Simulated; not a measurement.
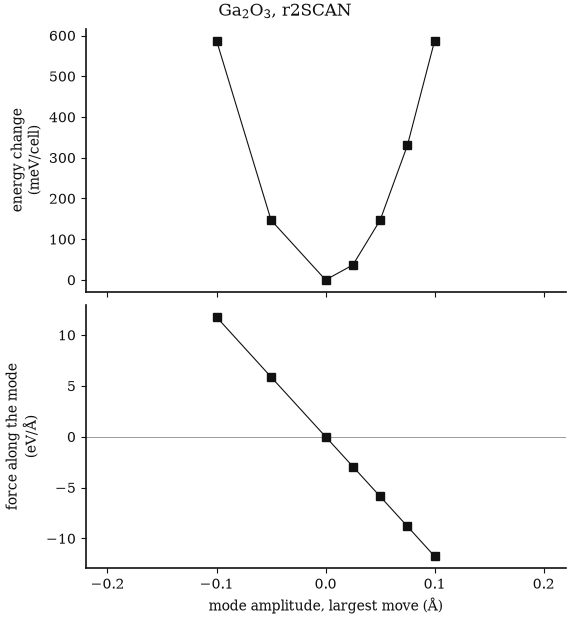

The figure shows the energy change and force along the mode against mode amplitude for Ga₂O₃, space group R-3c (No. 167).

The given structure:
```yaml
crystal:
  lattice:
    - [2.49230, 1.43893, 4.48067]
    - [-2.49230, 1.43893, 4.48067]
    - [0.00000, -2.87786, 4.48067]
  atoms:
    - { symbol: Ga, position: [0.35540, 0.35540, 0.35540] }
    - { symbol: Ga, position: [0.14460, 0.14460, 0.14460] }
    - { symbol: Ga, position: [0.64460, 0.64460, 0.64460] }
    - { symbol: Ga, position: [0.85540, 0.85540, 0.85540] }
    - { symbol: O, position: [0.55363, 0.94637, 0.25000] }
    - { symbol: O, position: [0.25000, 0.55363, 0.94637] }
    - { symbol: O, position: [0.94637, 0.25000, 0.55363] }
    - { symbol: O, position: [0.44637, 0.05363, 0.75000] }
    - { symbol: O, position: [0.75000, 0.44637, 0.05363] }
    - { symbol: O, position: [0.05363, 0.75000, 0.44637] }
```

Displacement pattern for amplitude 1 (x, y, z for each atom, in the order of the cell):
```
atom      x      y      z
 Ga1   0.00   0.00  -1.00
 Ga2   0.00   0.00   1.00
 Ga3   0.00   0.00  -1.00
 Ga4   0.00   0.00   1.00
  O5  -0.09   0.00   0.00
  O6   0.05  -0.08   0.00
  O7   0.05   0.08   0.00
  O8  -0.09   0.00   0.00
  O9   0.05  -0.08   0.00
 O10   0.05   0.08   0.00
```

Computed with an electronic-structure code: a normal mode of the cell frozen into a crystal at growing amplitude, by plane-wave density functional theory with PAW datasets, free energies less that of the undisturbed cell; scalar-relativistic. Level: r2SCAN, no spin polarisation.

```
       setting                   value
   wave cutoff                  500 eV
        k mesh                   6×6×6
   occupations                Gaussian
smearing width                 0.05 eV
       k shift  (0, 0, 0) (mesh steps)
         start                 relaxed
```

The points at mode amplitude −0.15, −0.05, 0.1 and 0.2 follow from computed ones by symmetry.

The points at mode amplitude −0.200 Å, −0.150 Å, 0.125 Å, 0.150 Å, 0.175 Å and 0.200 Å are left out of the plot. What values does the calculation give there?

```tsv
mode amplitude, largest move (Å)	energy change (meV/cell)	force along the mode (eV/Å)
-0.200	2359.6	23.7
-0.150	1324.0	17.7
0.125	918.6	-14.7
0.150	1324.0	-17.7
0.175	1804.1	-20.7
0.200	2359.6	-23.7
```

Timing: 9 of the runs behind this (r2SCAN single point; inputs of 10 atoms) took 8.3 to 16 s of wall time each (median 14 s), on 2 threads of virtual AMD Turin (Zen 5). Launch command: `dft run input.yaml --threads 2 --pin off --max-ram 5120MiB --backend cpu --events-out ev --progress --plain --runs-dir out`. The hosts were shared, so the times are rough. The program was a development build.
